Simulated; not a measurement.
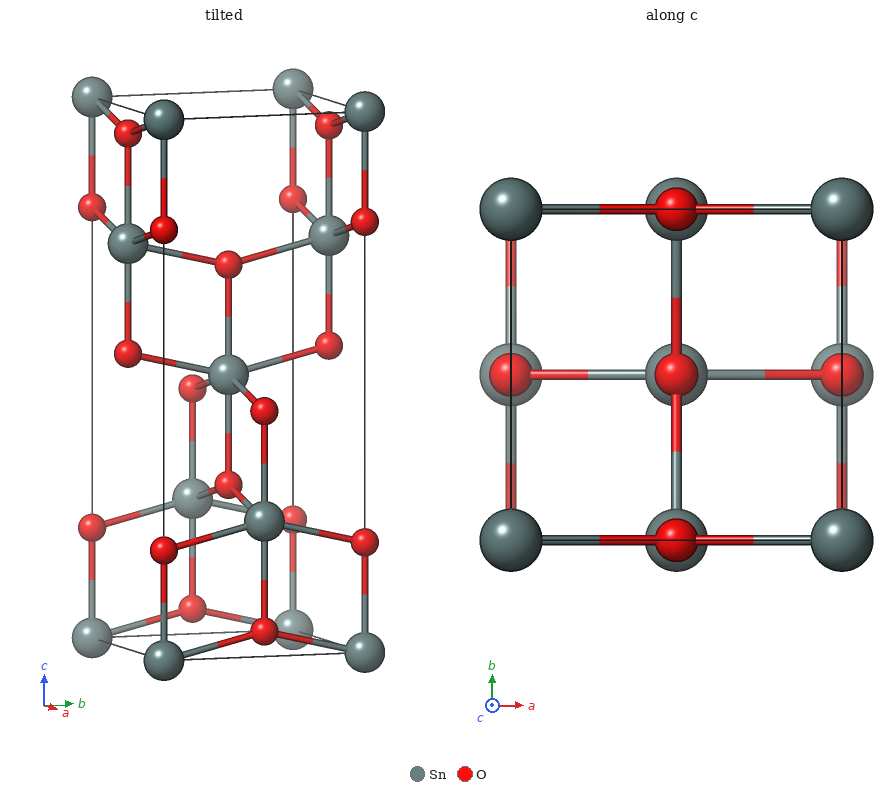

An orthographic ball-and-stick view of the structure, slightly off an axis and along the c axis. The outline marks the conventional unit cell. Cell: a = 4.00 Å, b = 4.00 Å, c = 10.20 Å, α = 90.00°, β = 90.00°, γ = 90.00°.

The cell started as a structure listed in the Materials Project. Earlier steps of the study may have refined or changed the cell and positions. The program was used for an electronic-structure calculation on it.

> Describe the arrangement of the atoms.

The solid is SnO2. The structure has I4_1/amd (No. 141) symmetry and a body-centred tetragonal lattice. Among the common structure types it is anatase. The cell comprises 4 formula units: 4 Sn, 8 O. Each Sn has six O at about 2.1 Å. Around each O lie three Sn at about 2.1 Å. The bonds build a three-dimensional framework.

The calculation used DFT r2SCAN, scalar-relativistic, plane waves, PAW, with a cutoff energy of 500 eV, k-points about 0.22 Å⁻¹ apart, Gaussian smearing of 0.02 eV, no spin polarisation.

> What is the electronic character?

A semiconductor at this level, with a gap of 2.33 eV, indirect.

> How charged are the atoms, by the Bader scheme?

Sn +2.62 e; O -1.31 e.

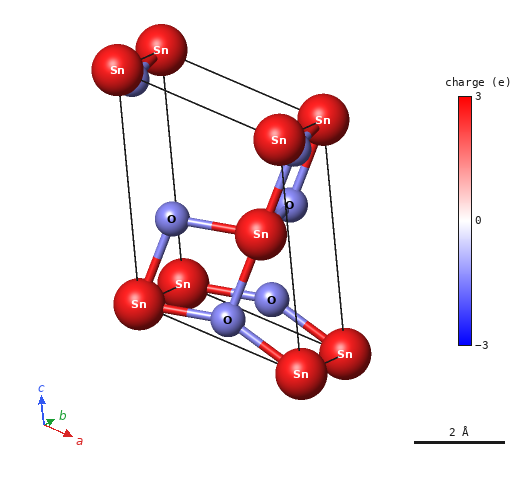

The atoms coloured by those charges. The run's cell of 6 atoms is drawn in a reduced setting, so axes and origin can differ from the first picture.

> Is the structure relaxed at this level of theory?

Yes. All forces vanish to within 0.01 eV/Å. The pressure is 0.0 GPa, close to zero.

Time and hardware: the r2SCAN single point behind this (6 atoms in its input) needed 1.7 min of wall time on one thread of Intel Xeon 6975P-C (Granite Rapids), with a peak memory of 1.2 GiB. Command: `dft run input.yaml --threads 1 --pin off --max-ram 2560MiB --backend cpu --events-out ev --progress --plain --runs-dir out`. The host was shared with other jobs. The program was a development build.
